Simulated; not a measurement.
```
Nd H
1.0
     5.47000    0.00000    0.00000
     0.00000    5.47000    0.00000
     0.00000    0.00000    5.47000
Nd H
4 8
Cartesian
  0.0000 0.0000 0.0000
  2.7350 2.7350 0.0000
  2.7350 0.0000 2.7350
  0.0000 2.7350 2.7350
  4.1025 1.3675 1.3675
  1.3675 4.1025 1.3675
  1.3675 1.3675 4.1025
  4.1025 4.1025 4.1025
  1.3675 1.3675 1.3675
  4.1025 4.1025 1.3675
  4.1025 1.3675 4.1025
  1.3675 4.1025 4.1025
```

Space group Fm-3m; the SCF solution may not be the lowest one; no Hubbard U on the f states and no spin–orbit coupling; spin-polarised.

These are results of Kohn-Sham DFT of a periodic cell, r2SCAN, built-in PAW, not measurements.

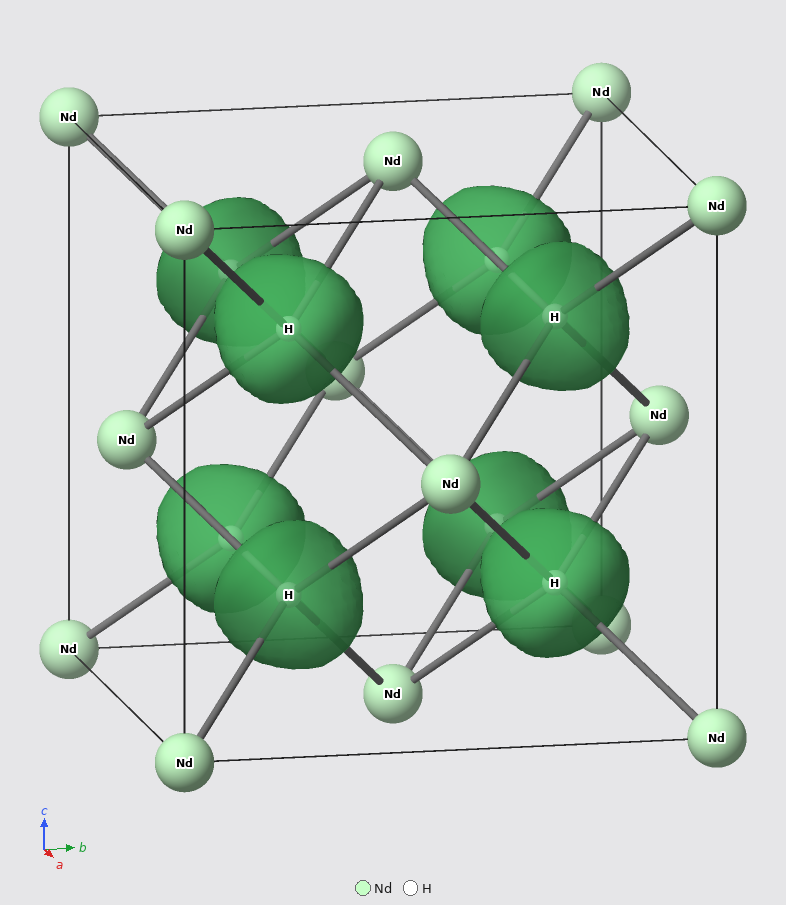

NdH2. Isosurface of the electron localisation function at 0.85 (green), seen slightly off an axis. Core shells and regions of very low density are left out. Sticks mark near contacts.

What do the ELF domains correspond to?

The ELF exceeds this value in eight regions around hydrogen nuclei, counted in one cell of 12 atoms. Regions shared between cells count once.

Values along some short contacts:
Nd–H (2.37 Å): the ELF climbs to about 1 towards the hydrogen.

Which magnetic arrangement did the calculation end in?

Parallel moments, as they must be, since the calculation's own cell holds one magnetic site; site moments Nd: +3.1 μB (×4) in one cell of 12 atoms.

The r2SCAN band structure behind this (3 atoms in its input) took 8.4 s of wall time on 2 threads of Intel Xeon Platinum 8488C (Sapphire Rapids), with a peak memory of 0.55 GiB. The command was `dft run input.yaml --threads 2 --pin off --max-ram 5632MiB --backend cpu --events-out ev --progress --plain --runs-dir out`. The host was shared, and the program was a development build.
